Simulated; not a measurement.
Take the following structure.

```xyz
15
Lattice="3.0184 0.0000 0.0000 -1.5092 2.6140 0.0000 0.0000 0.0000 17.3798" Properties=species:S:1:pos:R:3 pbc="T T T"
Al    0.0000    0.0000    3.3536
Al    1.5092    0.8713    0.4622
O     0.0000    0.0000    0.4899
O     0.0000    1.7426    4.3246
O     1.5092    0.8713    2.4291
Al    1.5092    0.8713    9.1468
Al    0.0000    1.7426    6.2555
O     1.5092    0.8713    6.2831
O     0.0000    0.0000   10.1179
O     0.0000    1.7426    8.2224
Al    0.0000    1.7426   14.9401
Al    0.0000    0.0000   12.0487
O     0.0000    1.7426   12.0764
O     1.5092    0.8713   15.9111
O     0.0000    0.0000   14.0157
```

**Characterise the structure given above.**

The structure is one of Al₂O₃. The symmetry is that of R3m (No. 160), on a rhombohedral (trigonal R) lattice. It has 15 atoms to the cell (6 Al, 9 O). Al takes two kinds of site: 3a with six O in a distorted octahedral arrangement at 1.97 to 1.99 Å; 3a with five O in a distorted trigonal bipyramidal arrangement at 1.74 to 1.97 Å. O takes three kinds of site: 3a with three Al in a trigonal planar arrangement at 1.74 Å; 3a with four Al in a distorted tetrahedral arrangement at 1.93 to 1.99 Å; 3a with four Al in a distorted tetrahedral arrangement at 1.97 Å. The bonds build a three-dimensional framework.

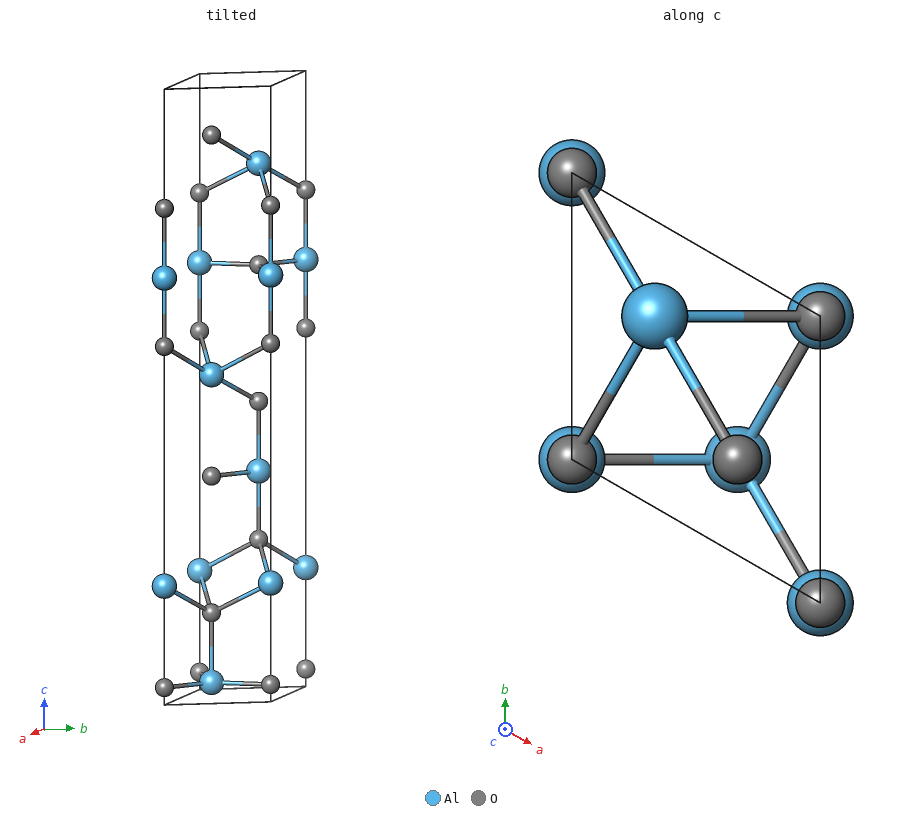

An orthographic ball-and-stick view of the structure, slightly off an axis and along the c axis. The edges of the conventional unit cell are marked. Colours: aluminium blue, oxygen grey.

The initial geometry was a structure listed in the Materials Project. This is the structure after a relaxation with DFT PBE+D3(BJ), scalar-relativistic, plane waves, PAW.

Timing: the PBE+D3(BJ) cell relaxation behind this (5 atoms in its input) took 3.4 min of wall time on one thread of Intel Xeon at 2.5 GHz (Skylake/Cascade Lake), with a peak memory of 0.48 GiB. Launch command: `dft run input.yaml --threads 1 --pin off --max-ram 2560MiB --backend cpu --events-out ev --progress --plain --runs-dir out`. The host was shared, and the program was a development build.
